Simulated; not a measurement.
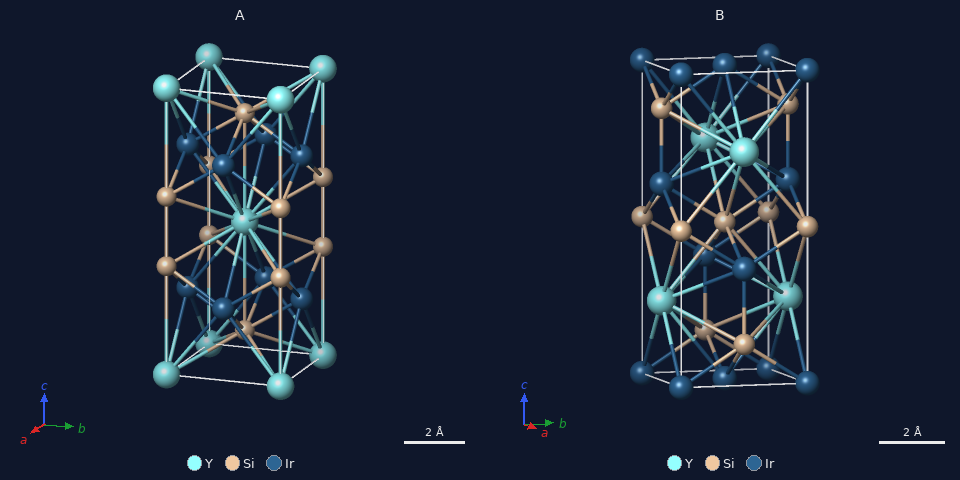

Two structures of YSi2Ir2, each relaxed to rest (conventional cells in solid outline, small ones repeated, each panel with its own scale). Method: DFT PBE, scalar-relativistic, plane waves, PAW, without spin polarisation.

Give the type and space group of each panel.

A: ThCr₂Si₂ type, I4/mmm; B: 10 atoms a cell on a primitive tetragonal lattice, P4/nmm.

Which of these is lowest in energy, and how far above it do the others lie?

A, then B (+24 meV/atom), energies at zero smearing.

Collect the results in a table.

| panel | structure | E − E(lowest) (meV/atom) | volume (Å³/atom) | gap (eV) |
| --- | --- | --- | --- | --- |
| A | I4/mmm | 0 | 16.6 | metal |
| B | P4/nmm | 24 | 16.8 | metal |

The same structures were relaxed again with PBEsol and PBE+D3(BJ). Does the order change?

No, every level gives the same order.

| panel | PBE (meV/atom) | PBEsol (meV/atom) | PBE+D3(BJ) (meV/atom) |
| --- | --- | --- | --- |
| A | 0 | 0 | 0 |
| B | 24 | 31 | 31 |

Some of these may be structure types tried for this composition rather than known phases, and the most stable form need not be among them. Gaps are taken on the k-mesh, the band path or extra points of each run.

Run times: 6 timed runs behind this (inputs of 5 to 10 atoms) took 58 s to 2.9 min of wall time each (median 2.2 min), on 1 to 2 threads of Arm Neoverse V1 or Arm Neoverse V2. Among them: PBEsol single point (5 atoms), 58 s on 2 threads; PBEsol cell relaxation (10 atoms), 2.8 min on 2 threads. The times give a sense of scale, and aren't a controlled comparison. The hosts were shared, and the program was a development build.
